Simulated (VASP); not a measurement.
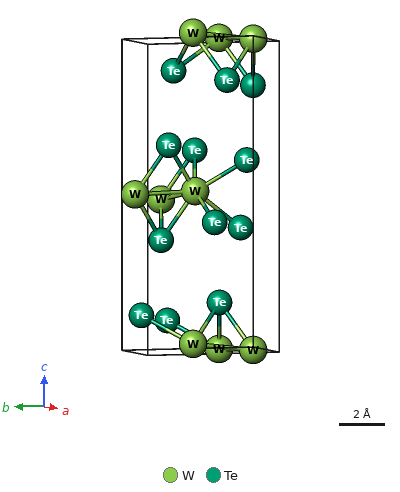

The starting structure (ball-and-stick view of the cell of the calculation, seen at an oblique angle). Near neighbours in the crystal (not all of them lie inside the picture): W has 6 Te at 2.71 to 2.82 Å and 2 W at 2.86 Å; Te has 3 W at 2.71 to 2.82 Å.

# WTe₂: geometry relaxation (part 1 of 2)

System: WTe₂ (12 atoms in the cell).
Method: Kohn-Sham DFT of a periodic cell, PBE, VASP PAW PBE potentials, materialsproject (VASP 6.6.1).

The structure derives from an entry of the Crystallography Open Database. The run did not end well.

OSZICAR:
```
N       E                     dE             d eps       ncg     rms          rms(c)
DAV:   1     0.109635858394E+04    0.10964E+04   -0.56217E+04  4200   0.173E+03
DAV:   2     0.169980649388E+01   -0.10947E+04   -0.10708E+04  4382   0.422E+02
DAV:   3    -0.770264680463E+02   -0.78726E+02   -0.76842E+02  4436   0.102E+02
DAV:   4    -0.803458134852E+02   -0.33193E+01   -0.32882E+01  4570   0.195E+01
DAV:   5    -0.804591684288E+02   -0.11335E+00   -0.11317E+00  5074   0.376E+00    0.388E+01
RMM:   6    -0.784117928867E+02    0.20474E+01   -0.61251E+00  3931   0.940E+00    0.171E+01
RMM:   7    -0.779207728275E+02    0.49102E+00   -0.25276E+00  3929   0.511E+00    0.391E+00
RMM:   8    -0.779584375393E+02   -0.37665E-01   -0.77088E-01  4511   0.254E+00    0.172E+00
RMM:   9    -0.779464438845E+02    0.11994E-01   -0.15494E-01  3859   0.157E+00    0.534E-01
RMM:  10    -0.779472927001E+02   -0.84882E-03   -0.33286E-02  4781   0.608E-01    0.175E-01
RMM:  11    -0.779477363468E+02   -0.44365E-03   -0.82533E-03  4810   0.302E-01    0.142E-01
RMM:  12    -0.779477665302E+02   -0.30183E-04   -0.16623E-03  4700   0.146E-01    0.738E-02
RMM:  13    -0.779477541575E+02    0.12373E-04   -0.52795E-04  4197   0.887E-02    0.305E-02
RMM:  14    -0.779477634587E+02   -0.93012E-05   -0.17916E-04  5521   0.468E-02    0.159E-02
RMM:  15    -0.779477654018E+02   -0.19430E-05   -0.29997E-05  4035   0.129E-02    0.107E-02
RMM:  16    -0.779477650640E+02    0.33772E-06   -0.10969E-05  3537   0.874E-03    0.363E-03
RMM:  17    -0.779477657856E+02   -0.72159E-06   -0.27110E-06  2365   0.420E-03
   1 F= -.77947766E+02 E0= -.77938080E+02  d E =-.779478E+02
       N       E                     dE             d eps       ncg     rms          rms(c)
DAV:   1    -0.809080272415E+02   -0.29603E+01   -0.66837E+01  4058   0.497E+01    0.161E+01
RMM:   2    -0.786667681909E+02    0.22413E+01   -0.15365E+01  4145   0.145E+01    0.393E+00
RMM:   3    -0.779224387412E+02    0.74433E+00   -0.15263E+00  4041   0.449E+00    0.195E+00
RMM:   4    -0.778519362503E+02    0.70502E-01   -0.66716E-01  3880   0.292E+00    0.148E+00
RMM:   5    -0.778820680412E+02   -0.30132E-01   -0.30654E-01  4386   0.139E+00    0.106E+00
RMM:   6    -0.778584127760E+02    0.23655E-01   -0.12015E-01  4268   0.103E+00    0.358E-01
RMM:   7    -0.778624812077E+02   -0.40684E-02   -0.40621E-02  4521   0.586E-01    0.395E-01
RMM:   8    -0.778590213457E+02    0.34599E-02   -0.54453E-03  4284   0.312E-01    0.284E-01
RMM:   9    -0.778588774208E+02    0.14392E-03   -0.15602E-03  4881   0.125E-01    0.246E-01
RMM:  10    -0.778582581234E+02    0.61930E-03   -0.16373E-03  4112   0.106E-01    0.133E-01
RMM:  11    -0.778580926586E+02    0.16546E-03   -0.19192E-03  4794   0.927E-02    0.590E-02
RMM:  12    -0.778581226300E+02   -0.29971E-04   -0.27176E-04  5038   0.355E-02    0.814E-02
```

Parts of OUTCAR:
```
SYSTEM = Te2W
   PREC = Accurate
   ENCUT = 600
   EDIFF = 1E-6
   ISMEAR = -1
   LREAL = .FALSE.
   LASPH = .TRUE.
   NELM = 80
   ISIF = 3
   GGA = PE
   IBRION = 2
   NSW = 40
   EDIFFG = -0.01

 ion  position               nearest neighbor table
   1  0.000  0.901  0.500-   5 2.71   5 2.71  10 2.71   8 2.81   8 2.81  11 2.82   3 2.86   3 2.86

   2  0.500  0.099  0.000-   6 2.71   6 2.71   9 2.71   7 2.81   7 2.81  12 2.82   4 2.86   4 2.86

   3  0.500  0.541  0.515-  10 2.71  10 2.71   5 2.72   8 2.81  11 2.82  11 2.82   1 2.86   1 2.86

   4  0.000  0.459  0.015-   9 2.71   9 2.71   6 2.72   7 2.81  12 2.82  12 2.82   2 2.86   2 2.86

   5  0.500  0.800  0.360-   1 2.71   1 2.71   3 2.72  11 3.61  11 3.61  11 3.68  11 3.68
   6  0.000  0.200  0.860-   2 2.71   2 2.71   4 2.72  12 3.61  12 3.61  12 3.68  12 3.68
   7  0.000  0.852  0.111-   2 2.81   2 2.81   4 2.81  12 3.52  12 3.52   9 3.63   9 3.63   9 3.67
                             9 3.67
   8  0.500  0.148  0.611-   1 2.81   1 2.81   3 2.81  11 3.52  11 3.52  10 3.63  10 3.63  10 3.67
                            10 3.67
   9  0.500  0.356  0.155-   2 2.71   4 2.71   4 2.71   7 3.63   7 3.63   7 3.67   7 3.67
  10  0.000  0.644  0.655-   1 2.71   3 2.71   3 2.71   8 3.63   8 3.63   8 3.67   8 3.67
  11  0.000  0.294  0.404-   3 2.82   3 2.82   1 2.82   8 3.52   8 3.52   5 3.61   5 3.61   5 3.68
                             5 3.68
  12  0.500  0.706  0.904-   4 2.82   4 2.82   2 2.82   7 3.52   7 3.52   6 3.61   6 3.61   6 3.68
                             6 3.68

  LATTYP: Found a simple orthorhombic cell.
 ALAT       =     3.4960000000
 B/A-ratio  =     1.7969107551
 C/A-ratio  =     4.0245995423

  Lattice vectors:

 A1 = (   3.4960000000,   0.0000000000,   0.0000000000)
 A2 = (   0.0000000000,   6.2820000000,   0.0000000000)
 A3 = (   0.0000000000,   0.0000000000,  14.0700000000)

Analysis of symmetry for initial positions (statically):
=====================================================================
 Subroutine PRICEL returns:
 Original cell was already a primitive cell.

 Routine SETGRP: Setting up the symmetry group for a
 simple orthorhombic supercell.

 Subroutine GETGRP returns: Found  4 space group operations
 (whereof  2 operations were pure point group operations)
 out of a pool of  8 trial point group operations.

The static configuration has the point symmetry C_1h.
 The point group associated with its full space group is C_2v.

Analysis of symmetry for dynamics (positions and initial velocities):
=====================================================================
 Subroutine PRICEL returns:
 Original cell was already a primitive cell.

 Routine SETGRP: Setting up the symmetry group for a
 simple orthorhombic supercell.

 Subroutine GETGRP returns: Found  4 space group operations
 (whereof  2 operations were pure point group operations)
 out of a pool of  8 trial point group operations.

The dynamic configuration has the point symmetry C_1h.
 The point group associated with its full space group is C_2v.

 Subroutine INISYM returns: Found  4 space group operations
 (whereof  2 operations are pure point group operations),
 and found     1 'primitive' translations

----------------------------------------------------------------------------------------

                                     Primitive cell

  volume of cell :     309.0035

  direct lattice vectors                    reciprocal lattice vectors
     3.496000000  0.000000000  0.000000000     0.286041190  0.000000000  0.000000000
     0.000000000  6.282000000  0.000000000     0.000000000  0.159184973  0.000000000
     0.000000000  0.000000000 14.070000000     0.000000000  0.000000000  0.071073205

  length of vectors
     3.496000000  6.282000000 14.070000000     0.286041190  0.159184973  0.071073205

  position of ions in fractional coordinates (direct lattice)
     0.000000000  0.900500000  0.500000000
     0.500000000  0.099500000  0.000000000
     0.500000000  0.541400000  0.514900000
     0.000000000  0.458600000  0.014900000
     0.500000000  0.800200000  0.360000000
     0.000000000  0.199800000  0.860000000
     0.000000000  0.851700000  0.110700000
     0.500000000  0.148300000  0.610700000
     0.500000000  0.355900000  0.155100000
     0.000000000  0.644100000  0.655100000
     0.000000000  0.294100000  0.403500000
     0.500000000  0.705900000  0.903500000

  ion indices of the primitive-cell ions
   primitive index   ion index
                 1           1
                 2           2
                 3           3
                 4           4
                 5           5
                 6           6
                 7           7
                 8           8
                 9           9
                10          10
                11          11
                12          12

----------------------------------------------------------------------------------------

 KPOINTS: Automatic mesh

Automatic generation of k-mesh.
 Grid dimensions read from file:
 generate k-points for:    8    5    2

 Generating k-lattice:

  Cartesian coordinates                     Fractional coordinates (reciprocal lattice)
     0.035755149  0.000000000  0.000000000     0.125000000  0.000000000  0.000000000
     0.000000000  0.031836995  0.000000000     0.000000000  0.200000000  0.000000000
     0.000000000  0.000000000  0.035536603     0.000000000  0.000000000  0.500000000

  Length of vectors
     0.035755149  0.031836995  0.035536603

  Shift w.r.t. Gamma in fractional coordinates (k-lattice)
     0.000000000  0.000000000  0.000000000

 Subroutine IBZKPT returns following result:
 ===========================================

 Found     30 irreducible k-points:

 Following reciprocal coordinates:
            Coordinates               Weight
  0.000000  0.000000  0.000000      1.000000
  0.125000  0.000000  0.000000      2.000000
  0.250000  0.000000  0.000000      2.000000
  0.375000  0.000000  0.000000      2.000000
  0.500000  0.000000  0.000000      1.000000
  0.000000  0.200000  0.000000      2.000000
  0.125000  0.200000  0.000000      4.000000
  0.250000  0.200000  0.000000      4.000000
  0.375000  0.200000  0.000000      4.000000
  0.500000  0.200000  0.000000      2.000000
  0.000000  0.400000  0.000000      2.000000
  0.125000  0.400000  0.000000      4.000000
  0.250000  0.400000  0.000000      4.000000
  0.375000  0.400000  0.000000      4.000000
  0.500000  0.400000  0.000000      2.000000
  0.000000  0.000000  0.500000      1.000000
  0.125000  0.000000  0.500000      2.000000
  0.250000  0.000000  0.500000      2.000000
  0.375000  0.000000  0.500000      2.000000
  0.500000  0.000000  0.500000      1.000000
  0.000000  0.200000  0.500000      2.000000
  0.125000  0.200000  0.500000      4.000000
  0.250000  0.200000  0.500000      4.000000
  0.375000  0.200000  0.500000      4.000000
 [... further k-points ...]
   k-points           NKPTS =     30   k-points in BZ     NKDIM =     30   number of bands    NBANDS=     62
   number of dos      NEDOS =    301   number of ions     NIONS =     12
   total plane-waves  NPLWV = 156800
   dimension x,y,z NGX =    28 NGY =   50 NGZ =  112
   dimension x,y,z NGXF=    56 NGYF=  100 NGZF=  224
   ions per type =               4   8
   NGX,Y,Z   is equivalent  to a cutoff of  13.31, 13.23, 13.23 a.u.
   NGXF,Y,Z  is equivalent  to a cutoff of  26.63, 26.46, 26.47 a.u.
 SYSTEM =  Te2W
   PREC   = accura    normal or accurate (medium, high low for compatibility)
   ISTART =      0    job   : 0-new  1-cont  2-samecut
   ICHARG =      2    charge: 1-file 2-atom 10-const
   ISPIN  =      1    spin polarized calculation?
   LNONCOLLINEAR =      F non collinear calculations
   LSORBIT =      F    spin-orbit coupling
   LASPH  =      T    aspherical Exc in radial PAW
   ENCUT  =  600.0 eV  44.10 Ry    6.64 a.u.   6.98 12.55 28.10*2*pi/ulx,y,z
   NELM   =     80;   NELMIN=  2; NELMDL= -5     # of ELM steps
   EDIFF  = 0.1E-05   stopping-criterion for ELM
   LREAL  =      F    real-space projection
   EDIFFG = -.1E-01   stopping-criterion for IOM
   NSW    =     40    number of steps for IOM
   IBRION =      2    ionic relax: 0-MD 1-quasi-New 2-CG
   NFREE  =      1    steps in history (QN), initial steepest desc. (CG)
   ISIF   =      3    stress and relaxation
   ISYM   =      2    0-nonsym 1-usesym 2-fastsym
   POTIM  = 0.5000    time-step for ionic-motion
   TEBEG  =    0.0;   TEEND  =   0.0 temperature during run
   PSTRESS=    0.0 pullay stress
   NELECT =     104.0000    total number of electrons
   NUPDOWN=      -1.0000    fix difference up-down
   EMIN   =  10.00;   EMAX   =-10.00  energy-range for DOS
   EFERMI =   0.00;   METHOD = LEGACY
   ISMEAR =    -1;   SIGMA  =   0.05  broadening in eV -4-tet -1-fermi 0-gaus
   EFERMI_NEDOS =   21; number of points for ismear=-14 and -15
   IALGO  =     68    algorithm
   IMIX   =      4    mixing-type and parameters
     AMIX     =   0.40;   BMIX     =  1.00
     AMIX_MAG =   1.60;   BMIX_MAG =  1.00
  volume/ion in A,a.u.               =      25.75       173.77
  Fermi-wavevector in a.u.,A,eV,Ry     =   1.138758  2.151941 17.643626  1.296770
  Thomas-Fermi vector in A             =   2.275462
   LORBIT       =      0    0 simple, 1 ext, 2 COOP (PROOUT), +10 PAW based schemes
   GGA     = PE    functional components
   LHFCALC =     F    Hartree Fock is set to
   AEXX    =    0.0000 exact exchange contribution
   IVDW    =     0    specifies the selected vdW correction
   LEPSILON=     F    determine dielectric tensor
   LRPA    =     F    only Hartree local field effects (RPA)
 conjugate gradient relaxation of ions
 non-spin polarized calculation
 RMM-DIIS sequential band-by-band and
  energy-cutoff  :      600.00
  volume of cell :      309.00
 maximum number of plane-waves:     10356
 NGX is ok and might be reduce to    28
   NGX = 13   NGY = 25   NGZ = 57

--------------------------------------- Ionic step        1  -------------------------------------------

 number of electron     103.9999989 magnetization

 Free energy of the ion-electron system (eV)
  ---------------------------------------------------
  ext. energy  EPLUGINS =         0.00000000
  ---------------------------------------------------
  free energy    TOTEN  =       -77.94776579 eV

  energy without entropy =      -77.92839499  energy(sigma->0) =      -77.93808039

 E-fermi :   7.8687     XC(G=0): -10.3378     alpha+bet :-13.0197

 val. band max:        7.8393588230   @ k =   0.0000   0.0000   0.0000
 cond. band min:       7.8694575419   @ k =   0.1250   0.0000   0.0000
 fundamental gap:      0.0300987189
 Fermi energy:         7.8687444132

 k-point     1 :       0.0000    0.0000    0.0000
  band No.  band energies     occupation
      1     -66.3306      2.00000
      2     -66.3306      2.00000
      3     -66.2967      2.00000
      4     -66.2967      2.00000
      5     -30.6899      2.00000
      6     -30.6899      2.00000
      7     -30.6610      2.00000
      8     -30.6610      2.00000
      9     -30.5985      2.00000
     10     -30.5985      2.00000
     11     -30.4819      2.00000
     12     -30.4819      2.00000
     13     -30.4664      2.00000
     14     -30.4664      2.00000
     15     -30.2802      2.00000
     16     -30.2802      2.00000
     17      -5.5886      2.00000
     18      -5.3482      2.00000
     19      -4.4920      2.00000
     20      -4.0708      2.00000
     21      -3.5095      2.00000
     22      -3.3344      2.00000
     23      -3.3133      2.00000
     24      -3.1229      2.00000
     25       1.4938      2.00000
     26       1.5660      2.00000
     27       1.7713      2.00000
     28       2.5783      2.00000
     29       2.7397      2.00000
     30       3.0308      2.00000
     31       3.4512      2.00000
     32       3.5429      2.00000
     33       4.2288      2.00000
     34       5.1063      2.00000
     35       5.1720      2.00000
     36       5.1867      2.00000
     37       5.2633      2.00000
     38       5.2864      2.00000
     39       5.4249      2.00000
     40       5.7665      2.00000
     41       6.0488      2.00000
     42       6.0687      2.00000
     43       6.3767      2.00000
     44       6.6188      2.00000
     45       6.8700      2.00000
     46       7.0643      2.00000
     47       7.2316      1.99999
     48       7.3500      1.99994
     49       7.5237      1.99799
     50       7.7396      1.85948
     51       7.7611      1.79193
     52       7.8394      1.28568
     53       8.7055      0.00000
     54       8.8629      0.00000
     55       8.9519      0.00000
     56       9.0311      0.00000
     57       9.0916      0.00000
     58       9.8350      0.00000
     59       9.9089      0.00000
     60      10.2046      0.00000
     61      10.3192      0.00000
     62      10.4962      0.00000
```

Timing: the PBE cell relaxation behind this (12 atoms in its input) was stopped at its time limit after 56 min of wall time on one MPI rank of Intel Xeon Platinum 8259CL (Skylake/Cascade Lake). Launch command: `mpirun -np 1 vasp_std > vasp.out`. The host was shared, so the time is rough.
